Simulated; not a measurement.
# Energy of GaP along an even scaling of the cell

System: GaP (P2₁, 4 atoms in the cell).
Method: DFT PBE, scalar-relativistic, plane waves, PAW, PAW set soft_1, no spin polarisation.

The 6 runs differ only in the geometry, by an even scaling of the cell at fixed fractional positions. The structure derives from a Materials Project entry.

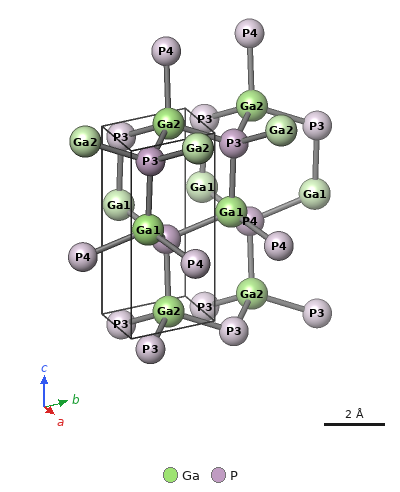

Figure 1. The structure of run 4 (ball-and-stick view of the cell of the calculation, repeated 1 × 2 × 1, seen slightly off an axis; neighbours outside the cell are drawn fainter; atoms are numbered from 1 in the order of the input).

### Input of run 4
```yaml
crystal:
  lattice:
    - [3.9137075054, 0.0, 0.0]
    - [-1.9568537527, 3.3893701227, 0.0]
    - [0.0, 0.0, 6.4473376849]
  atoms:
    - { symbol: Ga, position: [0.6226114327, 0.3333333333, 0.4999502686] }
    - { symbol: Ga, position: [0.3773885673, 0.6666666667, 0.9999502686] }
    - { symbol: P, position: [0.7060889927, 0.3333333333, 0.8740497314] }
    - { symbol: P, position: [0.2939110073, 0.6666666667, 0.3740497314] }
basis:
  ecutwfc: 420
kpoints:
  mp_grid: { grid: [9, 9, 4] }
hamiltonian:
  xc: pbe
  pseudopotentials: { kind: paw, paw: { folder: soft_1 } }
scf:
  occupations: { method: gaussian, width: 0.05 }
output:
  forces: true
  stress: true
  eigenvalues: true
```

Command:
```bash
dft run input.yaml --threads 1 --pin off --max-ram 2048MiB --backend cpu --events-out ev --progress --plain --runs-dir out
```

Run 2 differs from it as follows:
```diff
-    - [3.9137075054, 0.0, 0.0]
-    - [-1.9568537527, 3.3893701227, 0.0]
-    - [0.0, 0.0, 6.4473376849]
+    - [3.8166702272, 0.0, 0.0]
+    - [-1.9083351136, 3.3053333746, 0.0]
+    - [0.0, 0.0, 6.2874810529]
```

### Results, with one run withheld

```tsv
run	volume per atom (Å³)	free energy per atom, from the lowest run given (meV)	pressure (GPa)	gap on the mesh (eV)
1	19.332	25.45	6.54	1.38
2	19.830	?	?	?
3	20.342	0.00	1.74	1.36
4	21.381	1.47	−2.02	1.22
5	21.920	10.97	−3.59	1.08
6	22.461	25.47	−4.96	0.90
```

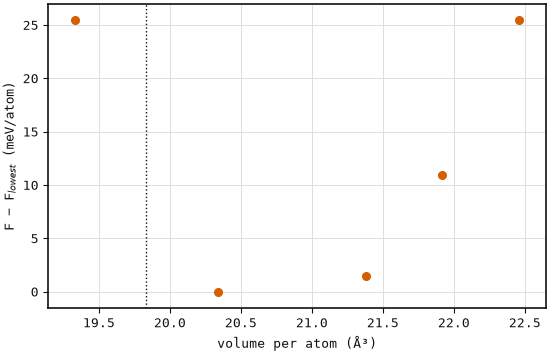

Figure 2. Free energy per atom of the runs given; the dotted line marks run 2.

Estimate the energy of run 2 from the others.

A cubic polynomial in V^(−2/3) (the Birch–Murnaghan form), fitted to the 5 runs given, misses them by under 0.01 meV per atom. With x = V^(−2/3) − 0.13123 Å⁻², it reads F = −1.6791 − 1324.3 x + 6.3346e+05 x² + 1.3851e+06 x³ (meV per atom). At run 2 it gives 9.11 meV per atom, and the run itself gives 9.13. The slope of the fit gives a pressure −dF/dV of 4.02 GPa there, and the run prints 4.02 GPa. The fit has its minimum at 20.787 Å³ per atom, where V d²F/dV² gives 76.4 GPa. Cell shape and fractional positions are held, so this is the stiffness under even scaling; the relaxed bulk modulus wasn't computed. The gap on the mesh lies between 0.90 eV (run 6) and 1.41 eV (run 2); run 2 has 1.41 eV. These are gaps of this functional on this mesh, which can miss the band edges; they aren't the measured gap.

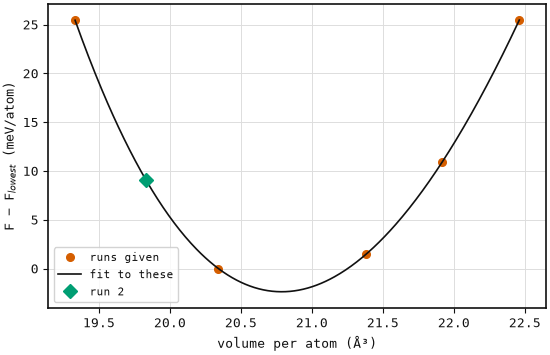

Figure 3. The fit and the withheld run.

### Output, shortened to warnings, some set-up lines, iterations and results (run 2)
```
Basis set: ecut = 420 eV, 1545 PW (Γ), exchange–correlation on 54×54×90 points (8 copies of the dense FFT grid, shifted against one another)
Symmetry: 2 space group operations
k-points: 123 of 324 (time reversal used)
Initial density: superposition of atomic densities (chi_scale 0.1, normalization cell, long waves kept (reshape's long-wave potential 0.00 eV rms))
[...]
SCF iter   1: F=—  HF=-9079.298253 eV  |F-HF|=—  |Δ(HF+E_count)|=         —  Δρ=4.71e-2  dr2=1.44e0  ethr=3.10e-3  ⟨swp⟩=6.9  Hψ=14440  notcnv=0
SCF iter   2: F=—  HF=-9079.042868 eV  |F-HF|=—  |Δ(HF+E_count)|=   2.55e-1  Δρ=2.69e-2  dr2=4.19e-1  ethr=3.10e-3  ⟨swp⟩=2.0  Hψ=4182  notcnv=0
SCF iter   3: F=—  HF=-9078.994461 eV  |F-HF|=—  |Δ(HF+E_count)|=   4.84e-2  Δρ=5.22e-3  dr2=2.31e-2  ethr=1.16e-3  ⟨swp⟩=3.0  Hψ=5424  notcnv=0
SCF iter   4: F=—  HF=-9078.982005 eV  |F-HF|=—  |Δ(HF+E_count)|=   1.25e-2  Δρ=2.26e-3  dr2=6.10e-3  ethr=6.42e-5  ⟨swp⟩=2.1  Hψ=5423  notcnv=0
SCF iter   5: F=—  HF=-9078.982470 eV  |F-HF|=—  |Δ(HF+E_count)|=   4.65e-4  Δρ=9.70e-4  dr2=9.12e-4  ethr=1.69e-5  ⟨swp⟩=2.0  Hψ=5263  notcnv=0
SCF iter   6: F=—  HF=-9078.983681 eV  |F-HF|=—  |Δ(HF+E_count)|=   1.21e-3  Δρ=1.28e-4  dr2=1.82e-5  ethr=2.53e-6  ⟨swp⟩=3.0  Hψ=4941  notcnv=0
SCF iter   7: F=—  HF=-9078.983737 eV  |F-HF|=—  |Δ(HF+E_count)|=   5.67e-5  Δρ=4.01e-5  dr2=1.19e-6  ethr=5.05e-8  ⟨swp⟩=2.5  Hψ=4771  notcnv=0
SCF iter   8: F=-9078.983742 eV  HF=-9078.983741 eV  |F-HF|=7.09e-8  |Δ(HF+E_count)|=   4.03e-6  Δρ=6.84e-6  dr2=3.26e-8  ethr=2.78e-10  ⟨swp⟩=6.0  Hψ=14853  notcnv=0
SCF 1 converged in 8 iterations: F = -9078.983742 eV  dr2 = 3.26e-8
SCF converged after 8 iterations
Free energy (F): -9078.983742 eV
Harris-Foulkes:  -9078.983741 eV  (|F-HF|=7.09e-8)
Internal energy: -9078.983742 eV  (E = F + TS)
E sigma→0 (E₀):  -9078.983742 eV
Fermi energy:    8.211550 eV
--- Per-component energies (eV) ---
  E_band       = -109.183558
  E_kinetic    = 362.740252
  E_local      = -3324.418725  (includes V_loc(G=0)·N_el)
  E_nonlocal   = -120.043268
  E_hartree    = 2019.525555
  E_xc         = -273.237627
  E_vxc        = -235.065439  (∫ρ·V_xc dr)
  E_paw        = -5100.494098  (= ΣΔE_a)
  E_vpaw       = -831.449353  (= ΣTr[D̂ρ^β])
  E_aug_tail   = -0.000389  (compensation charges beyond the density's cutoff)
  E_ewald      = -2643.055441
  E_smearing   = -0.000000  (= −TS)
  E_closure    = 0.000000  (closes the sum)
  Σ components = -9078.983742   (vs F -9078.983742, Δ=0.00e0)
--- Forces (eV/Å), atoms counted from 1 ---
  atom   1  Ga     0.27118299    -0.02497424     0.13420782
  atom   2  Ga    -0.27118299     0.02497424     0.13420782
  atom   3  P     -0.07131920    -0.00371137    -0.13422165
  atom   4  P      0.07131920     0.00371137    -0.13422165
  max |Σ_I F_I| component: 2.77e-5 eV/Å
--- Stress (GPa, compression-positive) ---
        4.120461       0.286006       0.000000
        0.286006       4.506557       0.000000
        0.000000       0.000000       3.423082
  P = ⅓ Tr σ = 4.0167 GPa (40.167 kbar)
```

Cost: 6 timed runs behind this (PBE single point; inputs of 4 atoms) took 21 to 25 s of wall time each (median 22 s), on one thread of Intel Xeon Platinum 8259CL (Skylake/Cascade Lake). The hosts were shared, and the program was a development build.
